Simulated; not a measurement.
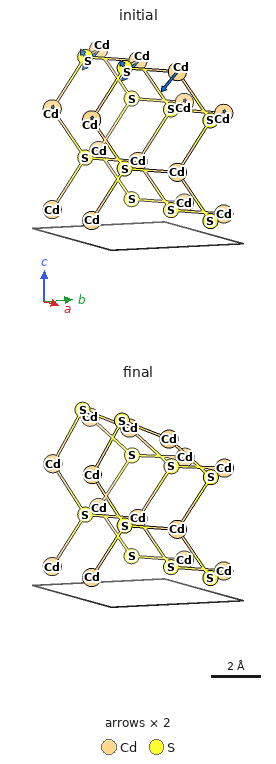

The structure of a slab of composition CdS (cut from the F-43m phase) before (top) and after (bottom) a constrained relaxation, at one scale. The blue arrows give the displacements, magnified 2 times.

Style: ball-and-stick. Shown: the cell of the calculation, outlined in the plane, without the vacuum (origin shifted), slightly off an axis.

Case: clean slab, lower planes held. The slab is the (1 1 0) face of CdS. 8 atoms are held fixed.

The calculation used DFT PBE+D3(BJ), scalar-relativistic, plane waves, PAW. Settings: plane-wave cutoff 420 eV; k-point mesh 2 × 3 × 1; occupations gaussian; smearing width 0.05 eV; no spin polarisation; dipole correction; atoms relaxed in a fixed cell; force threshold 0.03 eV/Å; at most 70 steps.

What changed between the two?

Answer. Over 4 geometry steps the energy falls by 0.695 eV per cell of the calculation. The largest force component left free by the constraints goes from 0.83 to 0.013 eV/Å. The largest moves, 0.55 Å, are those of Cd atoms. Largest moves by element: Cd 0.55 Å, S 0.21 Å. The cell stays as it was. Near-neighbour distances that change, for instance: Cd–S 2.534 → 2.468 Å, Cd–S 2.534 → 2.590 Å, Cd–S 2.534 → 2.552 Å. Among the angles between lasting bonds that change: Cd–S–Cd 109.5° → 93.0°, Cd–S–Cd 109.5° → 96.1°, S–Cd–S 109.5° → 121.7°.

A run of the PBE+D3(BJ) relaxation behind this (16 atoms in its input) took 27 s on 4 threads of AMD EPYC 9R45 (Zen 5), with a peak memory of 2.2 GiB. Command: `dft run input.yaml --threads 4 --pin off --max-ram 12288MiB --backend cpu --events-out ev --progress --plain --runs-dir out`. The host was shared, and the program was a development build.
